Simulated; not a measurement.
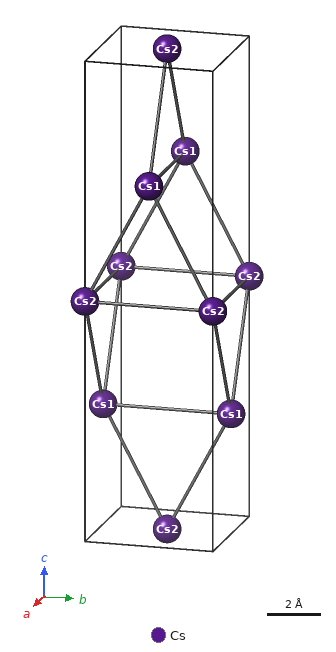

Reference structure: a symmetric starting cell of Cs. Style: ball-and-stick. Shown: the conventional cell (2 times the calculation's cell), slightly off an axis. Lengths and directions refer to the drawn axes.

Level of theory: DFT PBEsol, scalar-relativistic, plane waves, PAW. (plane-wave cutoff 420 eV; k-point mesh 10 × 10 × 10; occupations gaussian; smearing width 0.1 eV; no spin polarisation)

The variant: The cell is strained by −7.1 % along c and +1.9 % across it (volume −3.5 %), the atoms keeping their fractional coordinates. No relaxation follows. The starting cell wasn't computed here and needn't be at equilibrium, so the pressure needn't be due to the change alone.

The input:
```yaml
crystal:
  lattice:
    - [-2.6031099978, 2.6031099978, 8.9175289028]
    - [2.6031099978, -2.6031099978, 8.9175289028]
    - [2.6031099978, 2.6031099978, -8.9175289028]
  atoms:
    - { symbol: Cs, position: [0.25, 0.75, 0.5] }
    - { symbol: Cs, position: [0.5, 0.5, 0.0] }
basis:
  ecutwfc: 420
kpoints:
  mp_grid: { grid: [10, 10, 10] }
hamiltonian:
  xc: pbesol
scf:
  occupations: { method: gaussian, width: 0.1 }
output:
  forces: true
  stress: true
  eigenvalues: true
  populations: true
```

Run as
```bash
dft run input.yaml --threads 1 --pin off --max-ram 1331MiB --backend cpu --events-out ev --progress --plain --runs-dir out
```

Question: What does the calculation give for the changed structure?

Answer: The pressure is −0.1 GPa (not all of it need come from the change, since the unchanged cell can be under pressure at this level too). The principal stresses (compression positive) are 0.0 GPa along c and −0.1 GPa across it. All forces vanish by symmetry. Near-neighbour distances before and after: Cs–Cs 5.435 → 5.163 Å, Cs–Cs 5.108 → 5.206 Å. The space group stays I4_1/amd (No. 141).

Drawn alike, the variant:

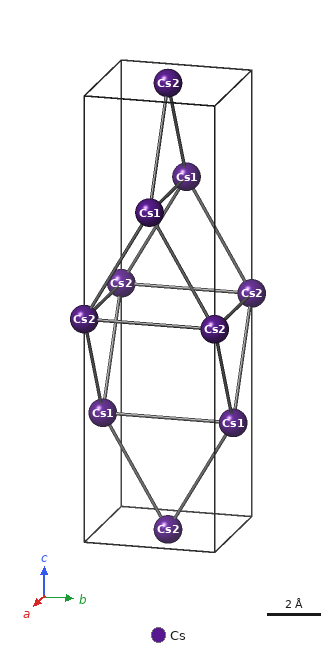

Cost: the PBEsol single point behind this (2 atoms in its input) needed 26 s of wall time on one thread (processor not recorded). The program was a development build.
